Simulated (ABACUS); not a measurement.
**Band-structure run of Ti**

System: Ti (Im-3m, 1 atom in the cell).
Method: Kohn-Sham DFT of a periodic cell, BP86, PseudoDojo NC SR 0.4.1 PBE standard, no spin polarisation (ABACUS 3.10.1).

The structure derives from an entry of the Crystallography Open Database. It belongs to a series of runs on one base structure; here: bands on the converged density.

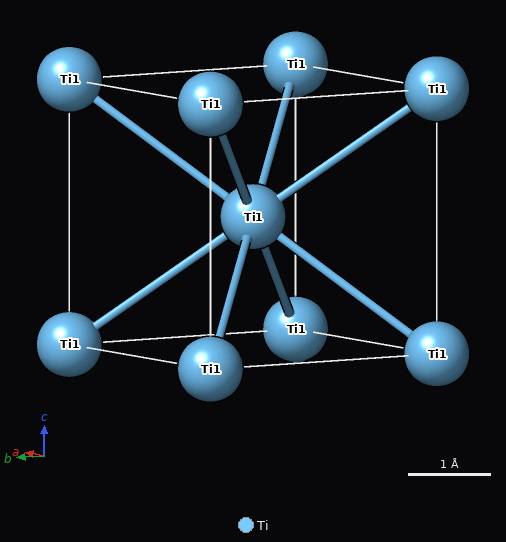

*The structure as given in the input (ball-and-stick view of the cell 2 times as large as that of the calculation, set on its symmetry axes, seen at an oblique angle; atoms are numbered from 1 in the order of the input).*

Key numbers:

| quantity | value |
| --- | --- |
| outcome | converged |
| space group (tolerance 0.01 Å) | Im-3m (229) |
| electrons treated | 12 |
| Fermi energy of the self-consistent step | 12.847 eV |
| hardware | 4 threads of Intel Xeon (Granite Rapids), 16 GiB of memory available, shared host |
| wall time | 1 s (CPU time 3.7 s) |
| peak memory | 0.36 GiB |

Input file:
```
INPUT_PARAMETERS
suffix              Ti
calculation         nscf
basis_type          pw
pseudo_dir          ./
symmetry            -1
dft_functional      GGA_X_B88+GGA_C_P86
ecutwfc             84.0
pseudo_rcut         10
nspin               1
nbands              16
ks_solver           dav
smearing_method     fd
smearing_sigma      0.00367493
scf_thr             1e-08
scf_nmax            100
mixing_type         broyden
mixing_beta         0.7
init_chg            file
pw_diag_thr         1e-07
out_band            1
kpar                4
```

File STRU:
```
ATOMIC_SPECIES
Ti 47.8670 Ti.upf

LATTICE_CONSTANT
1.8897261246

LATTICE_VECTORS
1.6410000000 1.6410000000 1.6410000000
-1.6410000000 1.6410000000 1.6410000000
-1.6410000000 -1.6410000000 1.6410000000

ATOMIC_POSITIONS
Direct

Ti
0.0
1
0.0000000000 0.0000000000 0.0000000000 1 1 1
```

File KPT:
```
K_POINTS
8
Line
0.00000000 0.00000000 0.00000000 10 // G
-0.50000000 -0.50000000 -0.50000000 10 // H
0.00000000 0.00000000 -0.50000000 10 // N
0.00000000 0.00000000 0.00000000 10 // G
-0.25000000 0.25000000 -0.25000000 10 // P
-0.50000000 -0.50000000 -0.50000000 1 // H
-0.25000000 0.25000000 -0.25000000 10 // P
0.00000000 0.00000000 -0.50000000 1 // N
```

Launch command:
```bash
OMP_NUM_THREADS=1 mpirun -np 4 abacus > log
```

Output:
```
ABACUS v3.10.1

               Atomic-orbital Based Ab-initio Computation at UStc

 ------------------------------------------------------------------------------------

 READING GENERAL INFORMATION
                           global_out_dir = OUT.Ti/
                           global_in_card = INPUT
                               pseudo_dir = ./
                              orbital_dir =
                                    DSIZE = 4
                                    GSIZE = 1

 READING UNITCELL INFORMATION
                                    ntype = 1
                  lattice constant (Bohr) = 1.88973
              lattice constant (Angstrom) = 1

 READING ATOM TYPE 1
                               atom label = Ti
                      L=0, number of zeta = 1
                      L=1, number of zeta = 1
                      L=2, number of zeta = 1
             number of atom for this type = 1

                        TOTAL ATOM NUMBER = 1
DIRECT COORDINATES
    atom                   x                   y                   z     mag                  vx                  vy                  vz
taud_Ti1            0.0000000000        0.0000000000        0.0000000000  0.0000        0.0000000000        0.0000000000        0.0000000000

                          Volume (Bohr^3) = 119.284
                             Volume (A^3) = 17.676

 Lattice vectors: (Cartesian coordinate: in unit of a_0)
               +1.641              +1.641              +1.641
               -1.641              +1.641              +1.641
               -1.641              -1.641              +1.641
 Reciprocal vectors: (Cartesian coordinate: in unit of 2 pi/a_0)
            +0.304692                  -0           +0.304692
            -0.304692           +0.304692                  -0
                   +0           -0.304692           +0.304692
 The esolver type has been set to : ksdft_pw

                PAO radial cut off (Bohr) = 10

 Read in pseudopotential file is Ti.upf
                     pseudopotential type = NC
          exchange-correlation functional = PBE
                 nonlocal core correction = 1
                        valence electrons = 12
                                     lmax = 2
                           number of zeta = 4
                     number of projectors = 6
                           L of projector = 0
                           L of projector = 0
                           L of projector = 1
                           L of projector = 1
                           L of projector = 2
                           L of projector = 2
 XC functional updated to : GGA_X_B88+GGA_C_P86
          exchange-correlation functional = GGA_X_B88+GGA_C_P86
     initial pseudo atomic orbital number = 10

 SETUP THE ELECTRONS NUMBER
            electron number of element Ti = 12
      total electron number of element Ti = 12
            AUTOSET number of electrons:  = 12
                           occupied bands = 6
                                   NBANDS = 16
                                   NLOCAL = 9

%%%%%%%%%%%%%%%%%%%%%%%%%%%%%%%%%%%%%%%%%%%%%%%%%%%%%%%%%%%%%%%%%%%%%%%%%%%%%%%%%%%%%%%%%%%%%%%%%%%%%%%%%%
 Warning: the number of valence electrons in pseudopotential > 4 for Ti: [Ar] 3d2 4s2
 Pseudopotentials with additional electrons can yield (more) accurate outcomes, but may be less efficient.
 If you're confident that your chosen pseudopotential is appropriate, you can safely ignore this warning.
%%%%%%%%%%%%%%%%%%%%%%%%%%%%%%%%%%%%%%%%%%%%%%%%%%%%%%%%%%%%%%%%%%%%%%%%%%%%%%%%%%%%%%%%%%%%%%%%%%%%%%%%%%

 SETUP THE PLANE WAVE BASIS
 energy cutoff for charge/potential (unit:Ry) = 336
            fft grid for charge/potential = [ 32, 32, 32 ]
                        fft grid division = [ 1, 1, 1 ]
        big fft grid for charge/potential = [ 32, 32, 32 ]
                                     nbxx = 32768
                                     nrxx = 32768

 SETUP PLANE WAVES FOR CHARGE/POTENTIAL
                    number of plane waves = 12479
                         number of sticks = 727

 PARALLEL PW FOR CHARGE/POTENTIAL
     PROC   COLUMNS(POT)             PW
        1            727          12479
 --------------- sum -------------------
        1            727          12479
                            number of |g| = 152
                                  max |g| = 30.265
                                  min |g| = 0

----------- Double Check Mixing Parameters Begin ------------
mixing_type: broyden
mixing_beta: 0.7
mixing_gg0: 1
mixing_gg0_min: 0.1
mixing_ndim: 8
----------- Double Check Mixing Parameters End ------------

 SETUP K-POINTS
                                    nspin = 1
                                   nkstot = 62
K-POINTS DIRECT COORDINATES
 KPOINTS    DIRECT_X    DIRECT_Y    DIRECT_Z  WEIGHT
       1  0.00000000  0.00000000  0.00000000  1.0000
       2 -0.05000000 -0.05000000 -0.05000000  1.0000
       3 -0.10000000 -0.10000000 -0.10000000  1.0000
       4 -0.15000000 -0.15000000 -0.15000000  1.0000
       5 -0.20000000 -0.20000000 -0.20000000  1.0000
       6 -0.25000000 -0.25000000 -0.25000000  1.0000
       7 -0.30000000 -0.30000000 -0.30000000  1.0000
       8 -0.35000000 -0.35000000 -0.35000000  1.0000
       9 -0.40000000 -0.40000000 -0.40000000  1.0000
      10 -0.45000000 -0.45000000 -0.45000000  1.0000
      11 -0.50000000 -0.50000000 -0.50000000  1.0000
      12 -0.45000000 -0.45000000 -0.50000000  1.0000
      13 -0.40000000 -0.40000000 -0.50000000  1.0000
      14 -0.35000000 -0.35000000 -0.50000000  1.0000
      15 -0.30000000 -0.30000000 -0.50000000  1.0000
      16 -0.25000000 -0.25000000 -0.50000000  1.0000
      17 -0.20000000 -0.20000000 -0.50000000  1.0000
      18 -0.15000000 -0.15000000 -0.50000000  1.0000
      19 -0.10000000 -0.10000000 -0.50000000  1.0000
      20 -0.05000000 -0.05000000 -0.50000000  1.0000
      21  0.00000000  0.00000000 -0.50000000  1.0000
      22  0.00000000  0.00000000 -0.45000000  1.0000
      23  0.00000000  0.00000000 -0.40000000  1.0000
      24  0.00000000  0.00000000 -0.35000000  1.0000
      25  0.00000000  0.00000000 -0.30000000  1.0000
      26  0.00000000  0.00000000 -0.25000000  1.0000
      27  0.00000000  0.00000000 -0.20000000  1.0000
      28  0.00000000  0.00000000 -0.15000000  1.0000
      29  0.00000000  0.00000000 -0.10000000  1.0000
      30  0.00000000  0.00000000 -0.05000000  1.0000
[... 32 further k points ...]

           k-point number in this process = 16
       minimum distributed K point number = 15

[... K-POINTS CARTESIAN COORDINATES: 16 rows ...]

[... K-POINTS DIRECT COORDINATES: 16 rows ...]

 SETUP PLANE WAVES FOR WAVE FUNCTIONS
     energy cutoff for wavefunc (unit:Ry) = 84
              fft grid for wave functions = [ 32, 32, 32 ]
                    number of plane waves = 2123
                         number of sticks = 221

 PARALLEL PW FOR WAVE FUNCTIONS
     PROC   COLUMNS(POT)             PW
        1            221           2123
 --------------- sum -------------------
        1            221           2123

 SETUP NONLOCAL PSEUDOPOTENTIALS IN PLANE WAVE BASIS
 Ti non-local projectors:
 projector 1 L=0
 projector 2 L=0
 projector 3 L=1
 projector 4 L=1
 projector 5 L=2
 projector 6 L=2
      TOTAL NUMBER OF NONLOCAL PROJECTORS = 18

 Init Non-Local PseudoPotential table :
 Init Non-Local-Pseudopotential done.

                                     npwx = 1566

 Make real space PAO into reciprocal space.
       max mesh points in Pseudopotential = 1001
     dq(describe PAO in reciprocal space) = 0.01
                                    max q = 1104

 number of pseudo atomic orbitals for Ti is 4
WARNING: norm of atomic wavefunction # 3 of atomic type Ti is 0.999984, renormalized
WARNING: norm of atomic wavefunction # 4 of atomic type Ti is 0.999619, renormalized

 -------------------------------------------
 NONSELF-CONSISTENT
 -------------------------------------------
                                 init_chg = file
 try to read charge from file
 Read in the charge density: OUT.Ti//Ti-CHARGE-DENSITY.restart

 PW ALGORITHM --------------- ION=   1  ELEC=   1--------------------------------
 k(1/62) Iter steps (avg)=11 threshold=1e-07
 k(2/62) Iter steps (avg)=21 threshold=1e-07
 k(3/62) Iter steps (avg)=10 threshold=1e-07
 k(4/62) Iter steps (avg)=10 threshold=1e-07
 k(5/62) Iter steps (avg)=16 threshold=1e-07
 k(6/62) Iter steps (avg)=19 threshold=1e-07
 k(7/62) Iter steps (avg)=18 threshold=1e-07
 k(8/62) Iter steps (avg)=13 threshold=1e-07
 k(9/62) Iter steps (avg)=10 threshold=1e-07
 k(10/62) Iter steps (avg)=10 threshold=1e-07
 k(11/62) Iter steps (avg)=11 threshold=1e-07
 k(12/62) Iter steps (avg)=11 threshold=1e-07
 k(13/62) Iter steps (avg)=10 threshold=1e-07
 k(14/62) Iter steps (avg)=10 threshold=1e-07
 k(15/62) Iter steps (avg)=10 threshold=1e-07
 k(16/62) Iter steps (avg)=9 threshold=1e-07
[... levels at 16 k points of this process ...]

 Density error is 0.00000000000
                          Error Threshold = 1.00000000000e-07
----------------------------------------------------------
     Energy           Rydberg                 eV
----------------------------------------------------------
 E_KohnSham     -118.8696172124      -1617.3041131675
 E_KS(sigma->0) -118.8694026758      -1617.3011942470
 E_Harris       -118.8696172124      -1617.3041131675
 E_band         -11.8640603075       -161.4188215983
 E_one_elec     -41.3382991139       -562.4364135772
 E_Hartree      24.5106201675        333.4840957921
 E_xc           -17.5457399791       -238.7220393421
 E_Ewald        -84.4957692137       -1149.6239181993
 E_entropy(-TS) -0.0004290732        -0.0058378410
 E_descf        0.0000000000         0.0000000000
 E_exx          0.0000000000         0.0000000000
 E_Fermi        0.9469668260         12.8841446512
----------------------------------------------------------

 charge density convergence is achieved
 final etot is -1617.3041132 eV
 EFERMI = 12.884144651 eV

 STATE ENERGY(eV) AND OCCUPATIONS    NSPIN == 1
 1/16 kpoint (Cartesian) = 0.0000 0.0000 0.0000 (1505 pws)
       1       -43.6824      0.0322581
       2       -19.5856      0.0322581
       3       -19.5856      0.0322581
       4       -19.5856      0.0322581
       5        6.96556      0.0322581
       6        13.7852    4.80941e-10
       7        13.7852    4.80941e-10
       8        13.7852    4.80940e-10
       9        15.5172    4.34362e-25
      10        15.5172    4.34362e-25
      11        30.2200        0.00000
      12        30.2200        0.00000
      13        30.2200        0.00000
      14        36.0000        0.00000
      15        36.0000        0.00000
      16        39.3237        0.00000

 2/16 kpoint (Cartesian) = 0.0000 0.0000 -0.030469 (1525 pws)
       1       -43.6764      0.0322581
       2       -19.6081      0.0322581
       3       -19.5958      0.0322581
       4       -19.5958      0.0322581
       5        7.13394      0.0322581
       6        13.7697    6.56336e-10
       7        13.7697    6.56336e-10
       8        13.8473    1.38829e-10
       9        15.3727    7.81667e-24
      10        15.5705    1.49692e-25
      11        29.8367        0.00000
      12        30.3617        0.00000
      13        30.3617        0.00000
      14        34.8159        0.00000
      15        36.8230        0.00000
      16        37.5730        0.00000

 3/16 kpoint (Cartesian) = 0.0000 0.0000 -0.060938 (1529 pws)
       1       -43.6593      0.0322581
       2       -19.6697      0.0322581
       3       -19.6254      0.0322581
       4       -19.6254      0.0322581
       5        7.62234      0.0322581
       6        13.7424    1.13149e-09
       7        13.7424    1.13149e-09
       8        14.0296    3.62358e-12
       9        14.9629    2.83862e-20
      10        15.7147    8.37690e-27
      11        29.1048        0.00000
      12        30.5998        0.00000
      13        30.5998        0.00000
      14        32.7548        0.00000
      15        36.1999        0.00000
      16        36.1999        0.00000

 4/16 kpoint (Cartesian) = 0.0000 0.0000 -0.091408 (1533 pws)
       1       -43.6332      0.0322581
       2       -19.7555      0.0322581
       3       -19.6721      0.0322581
       4       -19.6721      0.0322581
       5        8.37872      0.0322581
       6        13.7515    9.43600e-10
       7        13.7515    9.43600e-10
       8        14.3197    1.09550e-14
       9        14.3522    5.71628e-15
      10        15.9071    1.78307e-28
      11        28.4553        0.00000
      12        30.3284        0.00000
      13        30.3284        0.00000
      14        30.7705        0.00000
      15        35.7847        0.00000
      16        35.7847        0.00000

 5/16 kpoint (Cartesian) = 0.0000 0.0000 -0.12188 (1545 pws)
       1       -43.6016      0.0322581
       2       -19.8462      0.0322581
       3       -19.7320      0.0322581
       4       -19.7320      0.0322581
       5        9.30622      0.0322581
       6        13.6285    1.10485e-08
       7        13.8521    1.26221e-10
       8        13.8521    1.26221e-10
       9        14.6965    5.84419e-18
      10        16.1039    3.48428e-30
      11        27.9988        0.00000
      12        29.1872        0.00000
      13        29.1872        0.00000
      14        29.1919        0.00000
      15        36.6286        0.00000
      16        36.6286        0.00000

 6/16 kpoint (Cartesian) = 0.0000 0.0000 -0.15235 (1541 pws)
       1       -43.5680      0.0322581
       2       -19.9249      0.0322581
       3       -19.7997      0.0322581
       4       -19.7997      0.0322581
       5        10.2367      0.0322581
       6        12.8806      0.0167020
       7        14.0889    1.10795e-12
       8        14.0889    1.10795e-12
       9        15.1300    1.00321e-21
      10        16.3348    3.43928e-32
      11        27.5898        0.00000
      12        27.5898        0.00000
      13        27.7200        0.00000
      14        28.1878        0.00000
      15        38.2534        0.00000
      16        38.2534        0.00000

[... levels at 10 further k points ...]

 --------------------------------------------
 !FINAL_ETOT_IS -1617.304113167473 eV
 --------------------------------------------

 Output bands in file: OUT.Ti/BANDS_1.dat
```

Standard output:
```
ABACUS v3.10.1

               Atomic-orbital Based Ab-initio Computation at UStc

 dft_functional readin is: GGA_X_B88+GGA_C_P86
 dft_functional in pseudopot file is: PBE
 Please make sure this is what you need

%%%%%%%%%%%%%%%%%%%%%%%%%%%%%%%%%%%%%%%%%%%%%%%%%%%%%%%%%%%%%%%%%%%%%%%%%%%%%%%%%%%%%%%%%%%%%%%%%%%%%%%%%
 Warning: the number of valence electrons in pseudopotential > 4 for Ti: [Ar] 3d2 4s2
 Pseudopotentials with additional electrons can yield (more) accurate outcomes, but may be less efficient.
 If you're confident that your chosen pseudopotential is appropriate, you can safely ignore this warning.
%%%%%%%%%%%%%%%%%%%%%%%%%%%%%%%%%%%%%%%%%%%%%%%%%%%%%%%%%%%%%%%%%%%%%%%%%%%%%%%%%%%%%%%%%%%%%%%%%%%%%%%%%

 UNIFORM GRID DIM        : 32 * 32 * 32
 UNIFORM GRID DIM(BIG)   : 32 * 32 * 32
func,idGGA_X_B88 106
func,idGGA_C_P86 132
 ---------------------------------------------------------
 ---------------------------------------------------------
 SPIN    KPOINTS         PROCESSORS  THREADS
 1       62              4           4
 ---------------------------------------------------------
 Use plane wave basis
 ---------------------------------------------------------
 ELEMENT NATOM       XC
 Ti      1
 ---------------------------------------------------------
 Initial plane wave basis and FFT box
 ---------------------------------------------------------
 -------------------------------------------
 NONSELF-CONSISTENT :
 -------------------------------------------
 START CHARGE      : file
 ITER       ETOT/eV          EDIFF/eV         DRHO     TIME/s
 DA1     -1.61730411e+03   0.00000000e+00   0.0000e+00   0.70
```
